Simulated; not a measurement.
Input of the run:

```
crystal:
  lattice:
    - [4.027, 0.0, 0.0]
    - [0.0, 4.027, 0.0]
    - [0.0, 0.0, 4.027]
  atoms:
    - { symbol: Lu, position: [0.0, 0.0, 0.0] }
    - { symbol: Pt, position: [0.0, 0.5, 0.5] }
    - { symbol: Pt, position: [0.5, 0.0, 0.5] }
    - { symbol: Pt, position: [0.5, 0.5, 0.0] }
kpoints:
  mp_grid: { grid: [8, 8, 8] }
  band_path:
    path:
      - [0.0, 0.0, 0.0]
      - [0.0, 0.5, 0.0]
      - [0.5, 0.5, 0.0]
      - [0.0, 0.0, 0.0]
      - [0.5, 0.5, 0.5]
      - [0.0, 0.5, 0.0]
      - [0.5, 0.5, 0.5]
      - [0.5, 0.5, 0.0]
    npoints: 8
scf:
  occupations: { method: fermi_dirac, width: 0.03 }
hamiltonian:
  xc: pbe
  pseudopotentials: { kind: paw }
output:
  forces: true
  stress: true
  eigenvalues: true
  efg: { contact_densities: true }
  populations: true
  bader: true
  dos: { projected: true, de: 0.2, e_range: [-14, 8] }
```

What does the calculation give for the electronic structure? The path is Γ–X–M–Γ–R–X–R–M.

A metal: 4 bands cross the Fermi level along this path. Bands cross the Fermi level on every line of the path. At M the nearest levels lie 1.23 eV below and 1.89 eV above the Fermi level. The density of states at the Fermi level isn't well fixed here: it changes fast, and within 0.3 eV it runs from 0.94 to 3.6 per eV and cell.

The cell is at 9 GPa in this functional. Spin-orbit coupling is left out, which matters for Pt and Lu.

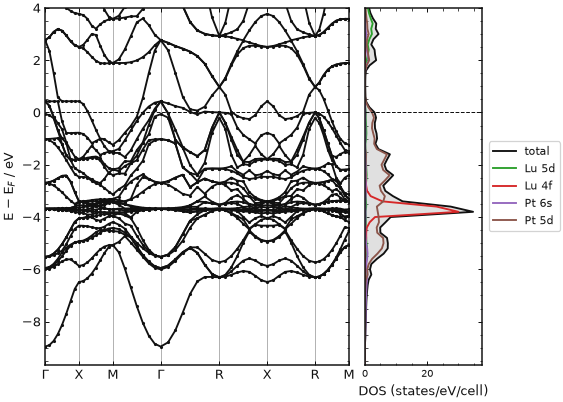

Band structure and density of states. Energies are counted from the Fermi level. The path runs straight from each named point to the next. The partial curves are projected on Löwdin-orthogonalised atomic shells.

Cost: the calculation behind this (4 atoms in its input) took 16 s on one thread (processor not recorded). The program was a development build.
